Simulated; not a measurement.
System: PdF₂, space group P4_2/mnm (No. 136).

Structure:
```yaml
crystal:
  lattice:
    - [4.93100, 0.00000, 0.00000]
    - [0.00000, 4.93100, 0.00000]
    - [0.00000, 0.00000, 3.36700]
  atoms:
    - { symbol: Pd, position: [0.00000, 0.00000, 0.00000] }
    - { symbol: Pd, position: [0.50000, 0.50000, 0.50000] }
    - { symbol: F, position: [0.30200, 0.30200, 0.00000] }
    - { symbol: F, position: [0.19800, 0.80200, 0.50000] }
    - { symbol: F, position: [0.69800, 0.69800, 0.00000] }
    - { symbol: F, position: [0.80200, 0.19800, 0.50000] }
```

Method: volume and cell lengths of one structure relaxed by several density functionals; plane waves with PAW datasets, Γ-centred k mesh. All runs: no spin polarisation.

- occupations: Gaussian
- smearing width: 0.1 eV

The space group named is that of the starting cell.

Predict the volume by functional. The cases: PBEsol; PBE+D3(BJ); PBE.

PBEsol gives 13.392 Å³/atom, PBE+D3(BJ) 13.849 Å³/atom and PBE 14.152 Å³/atom.

```json
{"functional": "PBEsol", "volume (Å³/atom)": "13.392"}
{"functional": "PBE+D3(BJ)", "volume (Å³/atom)": "13.849"}
{"functional": "PBE", "volume (Å³/atom)": "14.152"}
```

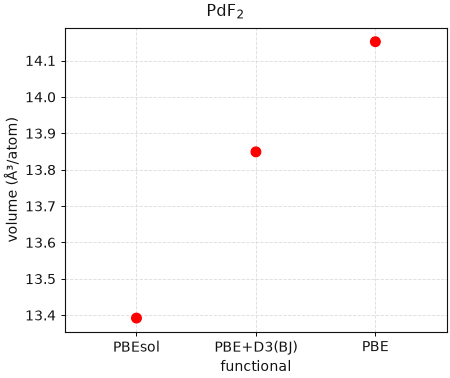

Wall-clock times with 6 atoms in the input, where recorded: PBE cell relaxation, 50 s on 4 threads of Arm Neoverse V1; PBEsol cell relaxation, 1.8 min on one thread (processor not recorded); PBE+D3(BJ) cell relaxation, 2 min on one thread (processor not recorded). This isn't a like-for-like benchmark. Some hosts were shared, so the times are rough. The program was a development build.
